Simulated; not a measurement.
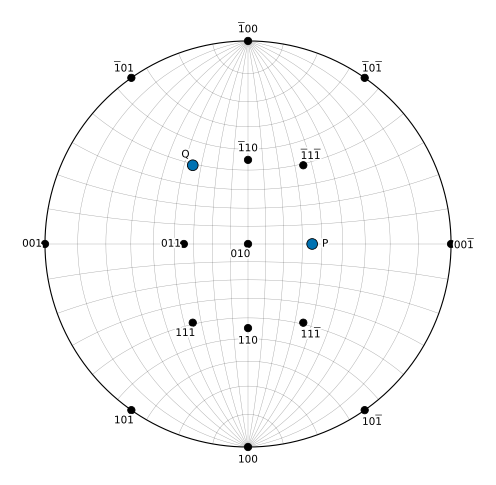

Crystal: InGaAs₂, the end point of a relaxation with DFT PBEsol, scalar-relativistic, plane waves, PAW. Stereographic projection of plane normals (upper hemisphere) centred on (0 1 0). Geometry calculated from the standardised cell; symmetry tolerance 0.002 Å.

a = 4.144 Å, b = 4.144 Å, c = 5.903 Å, α = 90.00°, β = 90.00°, γ = 90.00°.

Index the poles marked P, Q.

P is (0 1 −1), 35.1° from the centre; Q is (−1 1 1), 50.7° from the centre.

What is the angle between the normals of (1 1 0) and (−1 1 0), and what are their d_hkl = 1/|g|?

90.0°; d = 2.930 Å and 2.930 Å.

The PBEsol cell relaxation behind this (4 atoms in its input) needed 69 s of wall time on 2 threads of Arm Neoverse V1, with a peak memory of 0.48 GiB. The host was shared, and the program was a development build.
